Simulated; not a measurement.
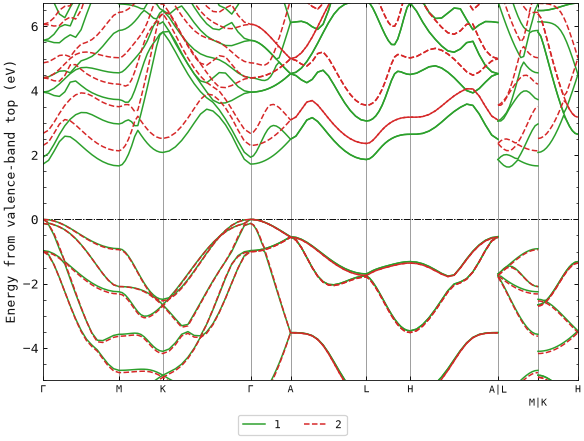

Band structures of wurtzite AlAs, space group P6_3mc, 4 atoms in the cell (a = 4.002 Å, c = 6.578 Å (hexagonal axes)), by two methods on the same cell. Each is counted from its own valence-band top.

Which curve is which? The methods: r2SCAN, PBEsol.

Answer. 1 is PBEsol; 2 is r2SCAN. PBEsol gives a gap of 1.63 eV along the path and r2SCAN gives a gap of 2.13 eV along the path.

Settings. PBEsol: built-in PAW, no spin polarisation, no spin-orbit coupling, 8×8×4 k mesh, 420 eV cutoff, Fermi-Dirac smearing of 0.05 eV. r2SCAN: built-in PAW, no spin polarisation, no spin-orbit coupling, 8×8×4 k mesh, 500 eV cutoff, Fermi-Dirac smearing of 0.05 eV.

Spin-orbit coupling is left out, which matters for As. The PAW data sets were made with another functional. LDA, GGA and most meta-GGA functionals understate gaps. The usual form of AlAs is zincblende.

Wall-clock times with 4 atoms in the input: PBEsol band structure, 11 s; r2SCAN band structure, 21 s. They ran on one thread of Intel Xeon at 2.3 GHz. This isn't a like-for-like benchmark. The hosts were shared with other jobs. The program was a development build.
